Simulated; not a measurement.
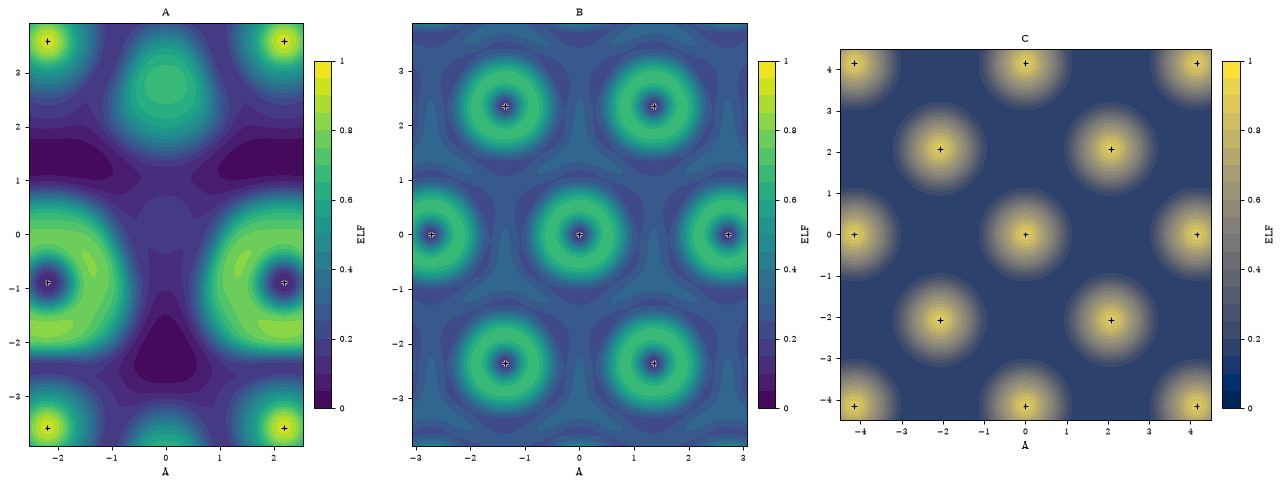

The ELF of 3 systems, each on a plane through atoms (crosses mark nuclei in the plane).

All numbers below come from an electronic-structure code, DFT PBE, scalar-relativistic, plane waves, PAW.

System 1: Ru, the (001) plane of the conventional cell. Space group P6₃/mmc; a cell that goes back to a database of computed crystals (as listed there, or changed since), not necessarily the ambient phase; computed without spin polarisation.

```
CELL_PARAMETERS angstrom
2.72000 0.00000 0.00000
-1.36000 2.35559 0.00000
0.00000 0.00000 4.29677
ATOMIC_POSITIONS crystal
Ru 0.33333 0.66667 0.25000
Ru 0.66667 0.33333 0.75000
```

System 2: CdSe, the (100) plane of the conventional cell. Space group P6₃mc; a cell that goes back to a database of computed crystals (as listed there, or changed since), not necessarily the ambient phase.

System 3: Ag, the (010) plane of the conventional cell. Space group Fm-3m; a cell that goes back to a database of computed crystals (as listed there, or changed since), not necessarily the ambient phase; computed without spin polarisation.

```
Ag
1.0
     4.14750    0.00000    0.00000
     0.00000    4.14750    0.00000
     0.00000    0.00000    4.14750
Ag
4
Cartesian
  0.0000 0.0000 0.0000
  2.0737 2.0737 0.0000
  2.0737 0.0000 2.0737
  0.0000 2.0737 2.0737
```

> Match each panel to its system.

Panel A is system 2, CdSe: the plane holds Cd and Se. Cd–Se (2.69 Å): the ELF is about 0.40 at the midpoint and 0.15 at its lowest between the atoms. Panel B is system 1, Ru: the plane holds Ru. Ru–Ru (2.72 Å): the ELF is about 0.30 at the midpoint. Panel C is system 3, Ag: the plane holds Ag. Ag–Ag (2.93 Å): the ELF is about 0.15 at the midpoint; no shared electron pair shows on this line.

Time and hardware: 3 timed runs behind this (PBE cell relaxation) needed 4.8 to 22 s of wall time each, on 4 threads of Arm Neoverse V1 or Intel Xeon Platinum 8259CL (Skylake/Cascade Lake). Launch command: `dft run input.yaml --threads 4 --pin off --max-ram 8192MiB --backend cpu --events-out ev --progress --plain --runs-dir out`. The hosts were shared, so the times are rough. The program was a development build.
